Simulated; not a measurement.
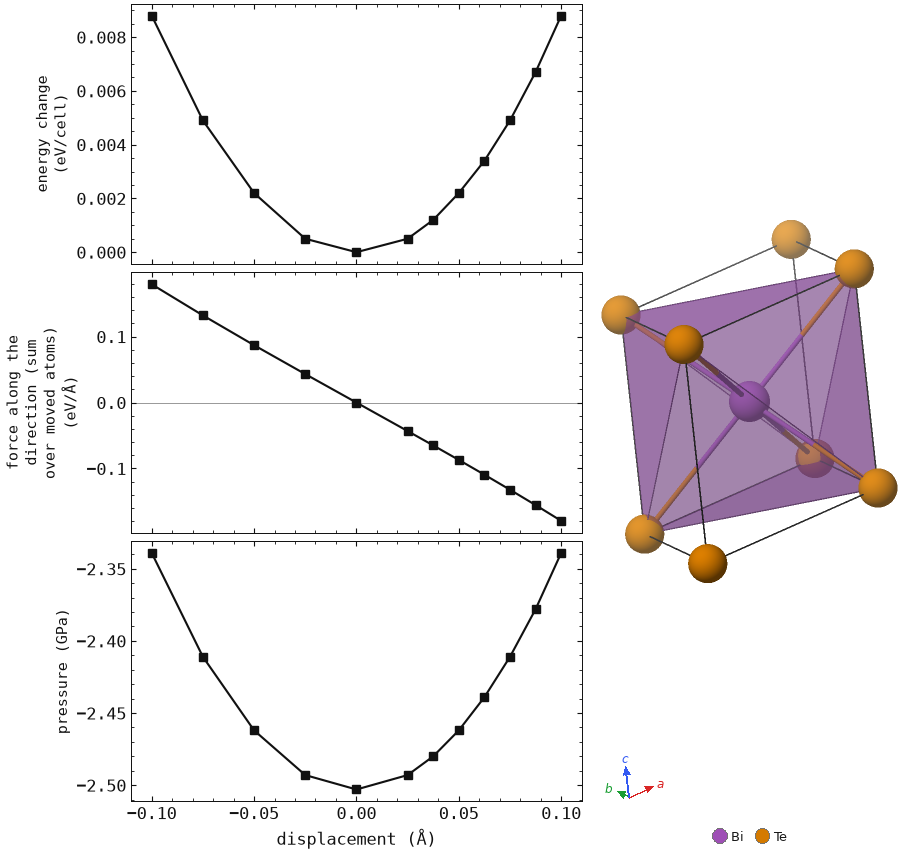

The picture above shows the energy change, force along the direction (sum over moved atoms) and pressure against displacement for BiTe, space group R-3m (No. 166). The cell is drawn beside the plot.

Starting cell:
```
CELL_PARAMETERS angstrom
2.42271 1.39875 3.31729
-2.42271 1.39875 3.31729
0.00000 -2.79750 3.31729
ATOMIC_POSITIONS crystal
Bi 0.50000 0.50000 0.50000
Te 0.00000 0.00000 0.00000
```

Computed with an electronic-structure code: all atoms of one element of a crystal moved along a line, all else fixed, by plane-wave density functional theory with PAW datasets, free energies less that of the undisturbed cell, pressure positive in compression; scalar-relativistic. Level: PBEsol, no spin polarisation.

- wave cutoff: 420 eV
- k mesh: 12×12×12
- occupations: Gaussian
- smearing width: 0.15 eV
- k shift: (0, 0, 0) (mesh steps)
- start: as given
- moved element: Te
- direction: (0, −0.8602, −0.51) (Cartesian unit vector)

The points at displacement −0.075, −0.025, 0.05 and 0.1 follow from computed ones by symmetry.

Question: Where does the curve of the energy change have its lowest point?

Answer: The lowest computed point is at displacement 0.0000 Å (0.0000 eV/cell).

Question: Read off the course of the force along the direction (sum over moved atoms).

Answer: It falls from 0.1794 eV/Å at displacement −0.1000 Å to −0.1794 eV/Å at 0.1000 Å, and changes sign near 0.000 Å.

Question: What does the pressure do across the range?

Answer: It goes from −2.339 GPa at displacement −0.1000 Å to −2.339 GPa at 0.1000 Å, not monotonically, with a low of −2.503 GPa at 0.0000 Å.

Question: What does the calculation give for the harmonic force constant k (E = k x²/2 near the start)?

Answer: 1.72 eV/Å².

Keep in mind: reference crystal is not relaxed.

Cost: 8 of the runs behind this (PBEsol single point; inputs of 2 atoms) needed 29 s to 2.4 min of wall time each (median 1.7 min), on one thread of Intel Xeon at 2.5 GHz (Skylake/Cascade Lake). Launch command: `dft run input.yaml --threads 1 --pin off --max-ram 2560MiB --backend cpu --events-out ev --progress --plain --runs-dir out`. The hosts were shared with other jobs. The program was a development build.
